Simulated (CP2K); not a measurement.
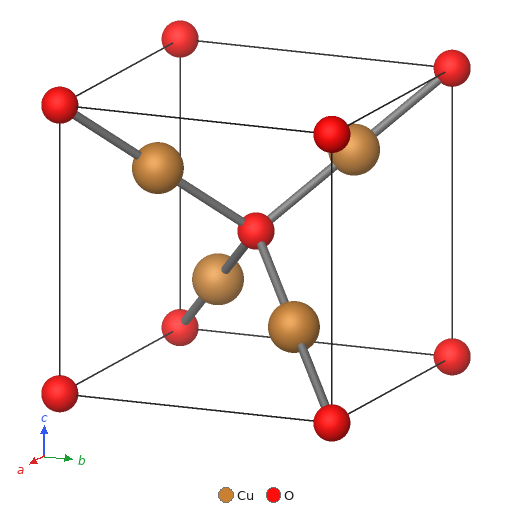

System: Cu₂O, space group Pn-3m (No. 224). The picture shows the conventional cell.

Starting cell:
```yaml
crystal:
  lattice:
    - [4.26000, 0.00000, 0.00000]
    - [0.00000, 4.26000, 0.00000]
    - [0.00000, 0.00000, 4.26000]
  atoms:
    - { symbol: Cu, position: [0.75000, 0.25000, 0.75000] }
    - { symbol: Cu, position: [0.75000, 0.75000, 0.25000] }
    - { symbol: Cu, position: [0.25000, 0.75000, 0.75000] }
    - { symbol: Cu, position: [0.25000, 0.25000, 0.25000] }
    - { symbol: O, position: [0.50000, 0.50000, 0.50000] }
    - { symbol: O, position: [0.00000, 0.00000, 0.00000] }
```

Method: DFT in Gaussian orbitals with a plane-wave density, no spin polarisation; energies at scaled volumes of the given cell, shape and fractions fixed, counted from the fit's minimum, third-order Birch-Murnaghan fit (CP2K 2026.2). Level: LDA.

k mesh 6×6×6; occupations Fermi–Dirac; smearing width 0.05 eV; potentials GTH PADE with UZH TZVP basis; density cutoff 8163 eV; program settings ngrids 4, basis sets Cu TZVP-MOLOPT-PBE-GTH-q11, basis sets O TZVP-MOLOPT-PBE-GTH-q6, cutoff ry 600 Ry, rel cutoff ry 60 Ry.

What does the calculation give for the energy and pressure against volume? The volume takes the values 12.11, 12.37, 12.63, 12.88, 13.14, 13.40, 13.66 Å³/atom.

A third-order Birch–Murnaghan fit gives V0 = 12.32 Å³/atom, B0 = 145 GPa and B′ = 4.7. The energy is 1.69 meV/atom at volume 12.11 Å³/atom and 53.57 meV/atom at 13.66 Å³/atom; the lowest computed point is at volume 12.37 Å³/atom (0.08 meV/atom). The pressure falls from 2.61 GPa at volume 12.11 Å³/atom to −11.67 GPa at 13.66 Å³/atom, and changes sign near 12.33 Å³/atom.

| volume (Å³/atom) | energy (meV/atom) | pressure (GPa) |
| --- | --- | --- |
| 12.11 | 1.69 | 2.61 |
| 12.37 | 0.08 | −0.53 |
| 12.63 | 3.22 | −3.32 |
| 12.88 | 10.60 | −5.80 |
| 13.14 | 21.72 | −7.99 |
| 13.40 | 36.18 | −9.94 |
| 13.66 | 53.57 | −11.67 |

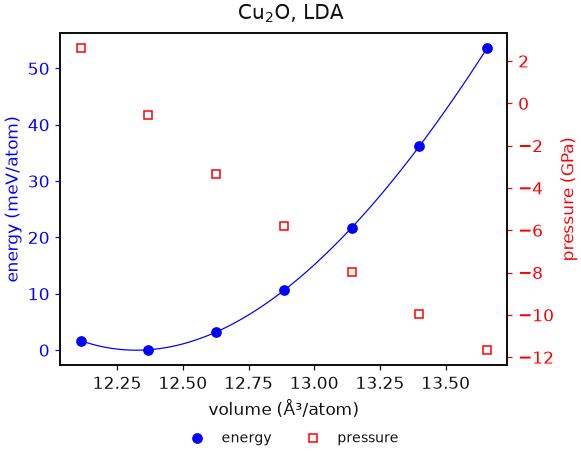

The LDA equation of state behind this (6 atoms in its input) took 12 min of wall time on 2 threads of AMD EPYC 7R13 (Zen 3). The host was shared with other jobs.
